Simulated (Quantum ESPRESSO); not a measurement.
# MnN: single-point calculation

- system: MnN (F-43m, 2 atoms in the cell)
- method: Kohn-Sham DFT of a periodic cell, PBE, SSSP 1.3 efficiency PBE, spin-polarised (Quantum ESPRESSO 7.5)

The structure derives from a Materials Project entry.

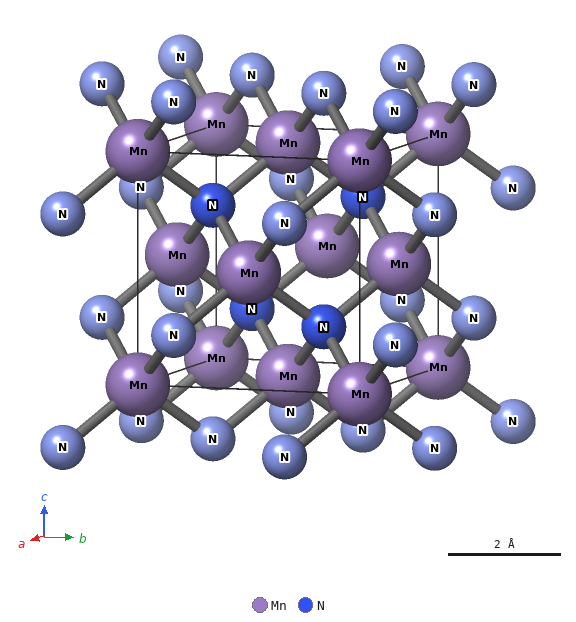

**Figure 1.** The structure (ball-and-stick view of the cell 4 times as large as that of the calculation, set on its symmetry axes, seen slightly off an axis; neighbours outside the cell are drawn fainter). Near neighbours in the crystal (not all of them lie inside the picture): Mn has 4 N at 1.83 Å; N has 4 Mn at 1.83 Å.

**Results in brief**

| quantity | value |
| --- | --- |
| outcome | converged |
| space group (tolerance 0.01 Å) | F-43m (216) |
| electrons treated | 20 |
| free energy | −3148.9622 eV |
| Fermi energy | 15.272 eV |
| gap on the k-point mesh | none (metallic) |
| net moment of the cell | 0.94 μB |
| integrated absolute moment | 1.03 μB |
| pressure | 7.69 GPa |
| largest force (length of the vector) | under 0.001 eV/Å |
| hardware | 1 thread of Arm Neoverse V1, 24 GiB of memory available, shared host |
| wall time | 3.4 min |
| peak memory | 0.31 GiB |

**Notes**

Also noted for this run: SCF correction compared to forces is large. The cell is under a pressure of 7.7 GPa at this level, so it is not at its volume of zero pressure.

**Input**
```python
import numpy as np
from ase.calculators.espresso import Espresso, EspressoProfile
from ase.io import read

atoms = read('MnN.cif')
atoms.set_initial_magnetic_moments([4.0, 0.0])

input_data = {
    'control': {'calculation': 'scf', 'prefix': 'pwscf', 'outdir': './tmp', 'tprnfor': True, 'tstress': True, 'disk_io': 'nowf'},
    'system': {'ecutwfc': 65.0, 'ecutrho': 780.0, 'nbnd': 19, 'occupations': 'smearing', 'smearing': 'fd', 'degauss': 0.00367493, 'nspin': 2},
    'electrons': {'conv_thr': 4e-10, 'electron_maxstep': 120, 'mixing_beta': 0.3},
}
pseudopotentials = {'Mn': 'mn_pbe_v1.5.uspp.F.UPF', 'N': 'N.pbe-n-radius_5.UPF'}
profile = EspressoProfile(command='pw.x', pseudo_dir='pseudo')
dft = Espresso(profile=profile, input_data=input_data, pseudopotentials=pseudopotentials, kpts=(11, 11, 11), koffset=(0, 0, 0))
atoms.calc = dft

print(f'energy {atoms.get_potential_energy():.8f} eV')
print('forces (eV/A)')
print(np.round(atoms.get_forces(), 6))
print('stress (eV/A^3, Voigt)')
print(np.round(atoms.get_stress(), 8))
print(f'Fermi level {dft.get_fermi_level():.4f} eV')
```

**File MnN.cif**
```
data_MnN
_cell_length_a 2.99172496
_cell_length_b 2.99172496
_cell_length_c 2.99172496
_cell_angle_alpha 60.00000000
_cell_angle_beta 60.00000000
_cell_angle_gamma 60.00000000
_space_group_name_H-M_alt 'P1'
_space_group_name_Hall 'P 1'
_space_group_IT_number 1
loop_
_space_group_symop_operation_xyz
'x,y,z'
loop_
_atom_site_label
_atom_site_type_symbol
_atom_site_symmetry_multiplicity
_atom_site_Wyckoff_symbol
_atom_site_fract_x
_atom_site_fract_y
_atom_site_fract_z
_atom_site_occupancy
Mn1 Mn 1 a 0.0000000000 0.0000000000 0.0000000000 1
N1 N 1 a 0.7500000000 0.7500000000 0.7500000000 1
```

Command:
```bash
OMP_NUM_THREADS=1 python run.py
```

**The program's output**
```
energy -3148.96195278 eV
forces (eV/A)
[[ 0.  0. -0.]
 [ 0.  0.  0.]]
stress (eV/A^3, Voigt)
[-0.04802423 -0.04802423 -0.04802423  0.          0.         -0.        ]
Fermi level 15.2721 eV
```
